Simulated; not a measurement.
# Density-of-states calculation, with input and output: PbS$_{2}$ (part 2 of 2)

The same run, continued: PbS$_{2}$ (I4/mcm, 6 atoms in the cell); DFT HSE06 form with exact-exchange fraction 0.4, scalar-relativistic, plane waves, PAW, no spin polarisation; cutoff 420 eV, 4×4×4 k-mesh, Gaussian smearing of 0.05 eV. The structure derives from a Materials Project entry.

Geometry of the input (Å; fractional positions):
```
-3.0719  3.0719  3.7841
3.0719  -3.0719  3.7841
3.0719  3.0719  -3.7841
Pb 0.7500  0.7500  0.0000
Pb 0.2500  0.2500  0.0000
S  0.1203  0.6203  0.7406
S  0.8797  0.3797  0.2594
S  0.6203  0.8797  0.5000
S  0.3797  0.1203  0.5000
```

```
hybrid outer 3: dexx = +2.735e-9 eV, tail = 2.61e-9 eV, Δε = 2.92e-5 eV (about 6.57e-6 eV left of the loop's levels), ΔF = 7.32e-6 eV/Å (tail 1.12e-4)
hybrid SCF converged: 3 outer / 13 inner (+7 warm-up), last move |dexx| = 2.74e-9 eV, tail = 2.61e-9 eV
Stability not checked: this state was not tested for a lower state beside it, because the functional holds exact exchange (a hybrid, or Hartree-Fock), whose exchange loop this test does not read (fock_operator; see scf.lower_state_search)
Free energy (F): -27437.714455 eV
Frozen-core exchange: fock
Harris-Foulkes:  -27437.714455 eV  (|F-HF|=7.71e-10)
Internal energy: -27437.714455 eV  (E = F + TS)
E sigma→0 (E₀):  -27437.714455 eV
Fermi energy:    8.276154 eV
--- Per-component energies (eV) ---
  E_band       = -238.842323
  E_kinetic    = 995.015436
  E_local      = -2691.376284  (includes V_loc(G=0)·N_el)
  E_nonlocal   = 813.627102
  E_hartree    = 1032.047734
  E_xc         = -563.710456
  E_vxc        = -419.708539  (∫ρ·V_xc dr)
  E_exx        = -172.109781  (= α·E_x^exact, valence–valence)
  E_paw        = -23319.057697  (= ΣΔE_a)
  E_vpaw       = -656.274848  (= ΣTr[D̂ρ^β])
  E_aug_tail   = 0.000106  (compensation charges beyond the density's cutoff)
  E_ewald      = -3532.596203
  E_core_change = 0.445587  (= ΣΔE_core)
  E_smearing   = -0.000000  (= −TS)
  E_closure    = 0.000001  (closes the sum)
  Σ components = -27437.714455   (vs F -27437.714455, Δ=0.00e0)
--- Forces (eV/Å), atoms counted from 1 ---
  atom   1  Pb    -0.00000000     0.00000000    -0.00000000
  atom   2  Pb    -0.00000000     0.00000000     0.00000000
  atom   3  S     -0.27188076    -0.27188076     0.00000000
  atom   4  S      0.27188076     0.27188076    -0.00000000
  atom   5  S      0.27188076    -0.27188076    -0.00000000
  atom   6  S     -0.27188076     0.27188076     0.00000000
  max |Σ_I F_I| component: 5.55e-17 eV/Å
--- Stress (GPa, compression-positive) ---
       -1.699158       0.000000      -0.000000
        0.000000      -1.699158       0.000000
       -0.000000       0.000000      -0.494948
  P = ⅓ Tr σ = -1.2978 GPa (-12.978 kbar)
--- Band table (eV; the first three rows and the last of 13) ---
  k-point 0: bands = ["-12.4002", "-12.4002", "-12.3926", "-12.3460", "-12.3140", "-12.2971", "-12.2971", "-12.2963", "-12.2718", "-12.2451", "-10.5362", "-9.3420", "-5.2840", "-5.2840", "-2.1537", "-0.5053", "1.7549", "2.2025", "2.2025", "2.2690", "2.6481", "3.1755", "3.7998", "3.7998", "4.0769", "7.0773", "12.0588", "12.0588", "12.1564", "12.1564", "12.6445", "12.6445", "12.9913", "13.5775", "13.7498", "14.8527", "16.3494", "17.6338", "17.6338", "18.9695", "19.4725"]
  k-point 1: bands = ["-12.4268", "-12.3893", "-12.3784", "-12.3273", "-12.3086", "-12.3045", "-12.3027", "-12.2964", "-12.2868", "-12.2480", "-10.2809", "-9.4512", "-5.7622", "-5.4302", "-1.8011", "-1.0209", "1.3364", "1.7034", "1.7978", "3.0339", "3.4838", "3.9622", "3.9734", "5.0955", "5.2667", "5.7968", "10.5063", "11.3011", "11.3173", "11.7446", "12.1084", "12.2628", "13.4284", "14.0371", "14.1530", "15.7005", "16.7067", "17.0994", "18.5262", "18.7406", "18.9038"]
  k-point 2: bands = ["-12.4516", "-12.3865", "-12.3545", "-12.3146", "-12.3128", "-12.3103", "-12.3036", "-12.2985", "-12.2953", "-12.2494", "-9.9618", "-9.5443", "-6.3884", "-5.5704", "-1.3949", "-0.9523", "1.2206", "1.3876", "2.0780", "2.1007", "3.8854", "4.4180", "4.4912", "5.7668", "5.8753", "7.1532", "9.8666", "9.9135", "10.8923", "11.4312", "11.6172", "11.8155", "12.5787", "14.4797", "14.5414", "15.3976", "16.1052", "17.3607", "17.3835", "18.6722", "19.1378"]
  k-point 12: bands = ["-12.3788", "-12.3703", "-12.3607", "-12.3607", "-12.3243", "-12.3104", "-12.3104", "-12.2860", "-12.2768", "-12.2643", "-10.0634", "-9.4679", "-5.6726", "-5.6726", "-2.5652", "-2.5648", "1.2766", "1.9570", "2.5219", "2.5219", "4.0851", "4.6316", "5.7817", "5.7817", "7.1673", "7.8103", "10.2104", "10.3858", "10.3858", "11.3160", "11.3160", "12.0841", "12.8071", "12.8071", "13.3571", "14.0190", "16.8908", "16.8908", "16.9618", "18.8838", "19.0099"]
--- Löwdin populations: 6 sites ---
  site symbol       q [e]
     0     Pb     13.3544
     1     Pb     13.3544
     2      S      6.2514
     3      S      6.2514
     4      S      6.2514
     5      S      6.2514
  spilling = 0.005491 (of n_electrons = 52.000000)
```

File populations.tsv:
```
# site	symbol	l	j	q
# orbitals = lowdin
# n_electrons = 52.000000
# spilling = 0.005491
0	Pb	0_6S	-	1.954845
0	Pb	1_6P	-	1.402539
0	Pb	2_5D	-	9.997027
1	Pb	0_6S	-	1.954845
1	Pb	1_6P	-	1.402539
1	Pb	2_5D	-	9.997027
2	S	0_3S	-	1.773930
2	S	1_3P	-	4.477484
3	S	0_3S	-	1.773930
3	S	1_3P	-	4.477484
4	S	0_3S	-	1.773930
4	S	1_3P	-	4.477484
5	S	0_3S	-	1.773930
5	S	1_3P	-	4.477484
```

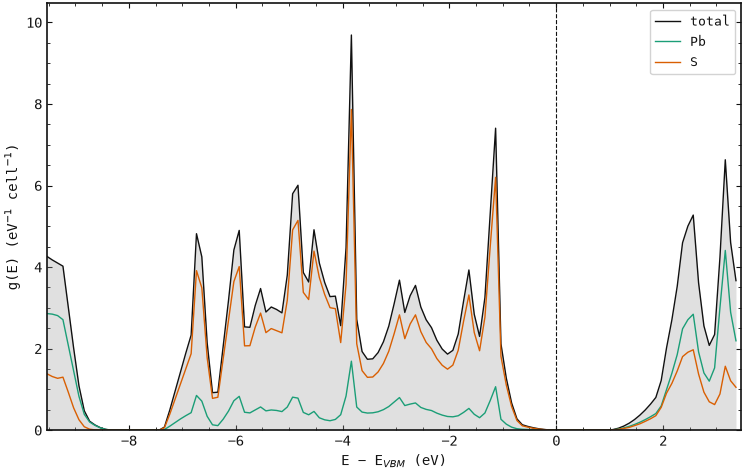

*Density of states (projected on Löwdin-orthogonalised atomic shells), with energies from the valence-band top.*

There is a gap of 0.94 eV on the k-point mesh.

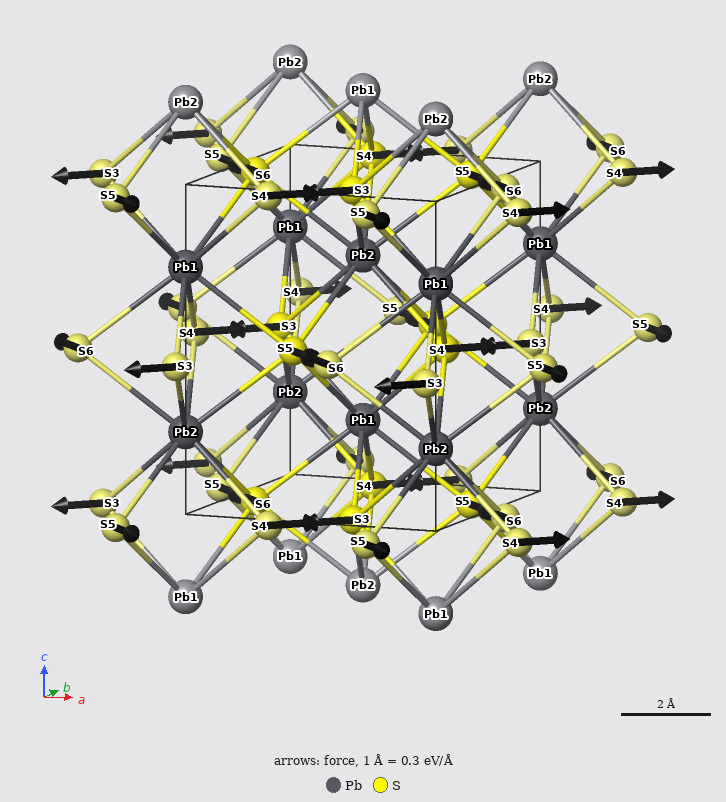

*Forces on the atoms as black arrows (ball-and-stick view of the cell 2 times as large as that of the calculation, set on its symmetry axes, seen slightly off an axis; neighbours outside the cell are drawn fainter; atoms are numbered from 1 in the order of the input).*

The largest act on all 4 S atoms (0.38 eV/Å). The geometry is not a stationary point of this energy.

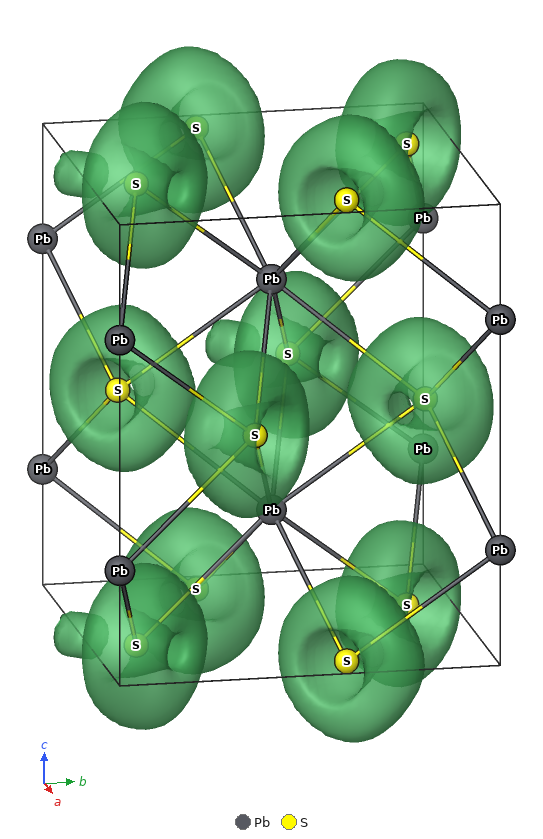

*Isosurface of the electron localisation function at 0.75 (green), seen slightly off an axis. Only the valence region is drawn (cores and ρ < 0.01 e/Å³ removed). Sticks mark near contacts. The outline is the cell set on symmetry axes.*

Pb–S (3.09 Å): the ELF peaks at about 0.90 in the valence shell of S, 0.9 Å from its nucleus, and drops to about 0.20 between the two atoms. The plotted fields are those of the smooth pseudo-waves, so they aren't physical inside the PAW spheres.

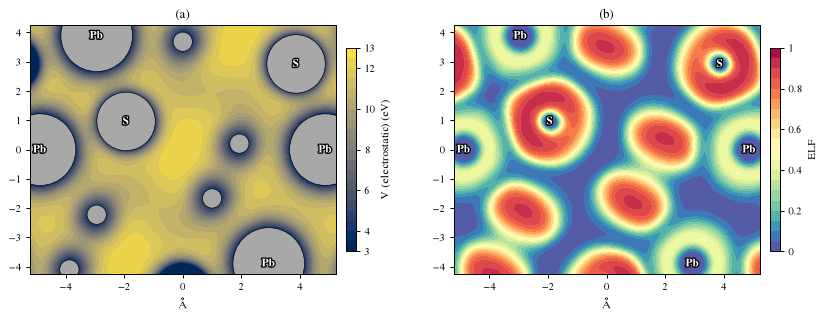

*(a) electrostatic potential (local pseudopotential plus Hartree) felt by an electron; (b) ELF on the (111) plane of the conventional cell. Grey discs, where drawn, cover atomic cores.*

Pb–S (3.09 Å): the ELF peaks at about 0.90 in the valence shell of S, 0.9 Å from its nucleus, and drops to about 0.20 between the two atoms. Outside the cores the potential energy rises away from the atoms and is highest about 2.1 Å from the nearest atoms; outside the discs it spans about 9 eV, and its zero is arbitrary.

Results in brief:

| quantity | value |
| --- | --- |
| outcome | converged |
| space group (tolerance 0.01 Å) | I4/mcm (140) |
| electrons treated | 52 |
| free energy | −27437.7145 eV |
| Fermi energy | 8.276 eV |
| gap on the k-point mesh | 0.94 eV |
| pressure | −1.30 GPa |
| largest force (length of the vector) | 0.384 eV/Å |
| hardware | 4 threads of Arm Neoverse V1, 24 GiB of memory available, shared host |
| wall time | 35 s (CPU time 2 min) |
| peak memory | 2.1 GiB |

Remarks:

The program warns: the exchange loop's threshold is looser than advised for the stress; the SCF threshold is looser than advised for the printed stress. Spin–orbit coupling is left out, which matters for Pb.
